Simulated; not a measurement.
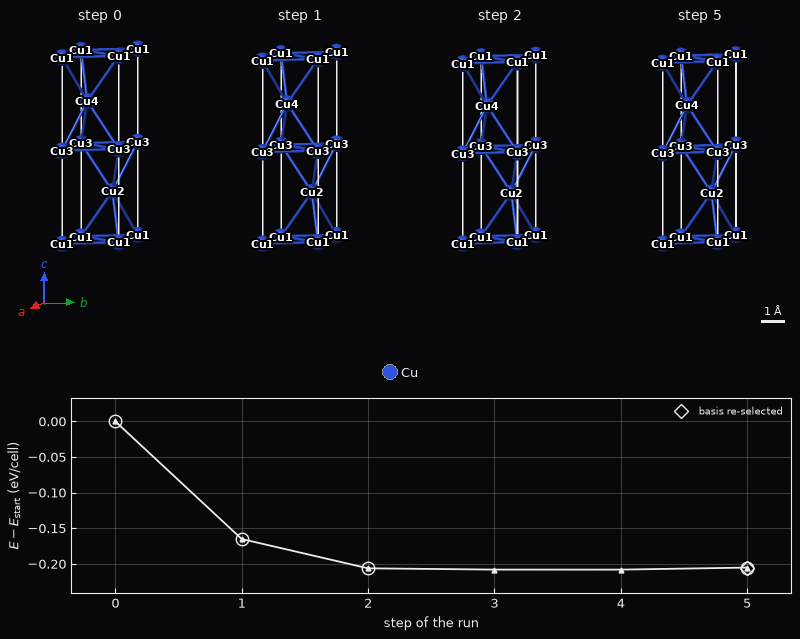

Frames of a relaxation of crystalline Cu (set up in P6_3/mmc), marked on the history of the run. Style: ball-and-stick. Shown: the cell of the calculation, slightly off an axis.

Case: relaxed again under DFT LDA, scalar-relativistic, plane waves, PAW.

All numbers below come from DFT LDA, scalar-relativistic, plane waves, PAW. (plane-wave cutoff 420 eV; k-point mesh 18 × 18 × 6; occupations gaussian; smearing width 0.1 eV; no spin polarisation; cell and atoms relaxed; force threshold 0.005 eV/Å; at most 50 steps)

**Describe the path.**

No atom moves by more than 0.005 Å relative to the cell. Cell: a = b 2.567 → 2.488 Å (−3.1 %), c 8.387 → 8.131 Å (−3.0 %). Volume −9.0 %. Near-neighbour distances that change, for instance: Cu1–Cu1 2.567 → 2.488 Å. The space group stays P6_3/mmc (No. 194). The energy falls by 0.205 eV per cell of the calculation in 4 accepted moves (5 points after the start). All forces vanish by symmetry, so only the cell relaxes. Pressure: −13.95 GPa at the start and 0.01 GPa at the end. At 1 point the geometry stayed and the basis and grid were re-selected for the new cell (energy shift of 2.9 meV per cell of the calculation at most each time). Energy changes below include the shifts from bases selected anew. From step 0 to 1: volume −5.1 %, energy −0.165 eV per cell of the calculation. From step 1 to 2: volume −4.9 %, energy −41.2 meV per cell of the calculation. From step 2 to 5: volume +0.9 %, energy +1.0 meV per cell of the calculation.

```csv
step,"E − E(0), meV/atom","pressure, GPa","volume, Å³/atom",note
0,0.00,-13.95,11.965,
1,-41.25,-7.00,11.352,
2,-51.54,1.73,10.795,
3,-51.99,-0.14,10.901,
4,-52.00,0.00,10.893,
5,-51.28,0.01,10.893,"same geometry, new basis"
```

Cost: the LDA cell relaxation behind this (4 atoms in its input) took 1.7 min (wall time) on one thread of Arm Neoverse V1. The command was `dft run input.yaml --threads 1 --pin off --max-ram 2560MiB --backend cpu --events-out ev --progress --plain --runs-dir out`. The host was shared with other jobs. The program was a development build.
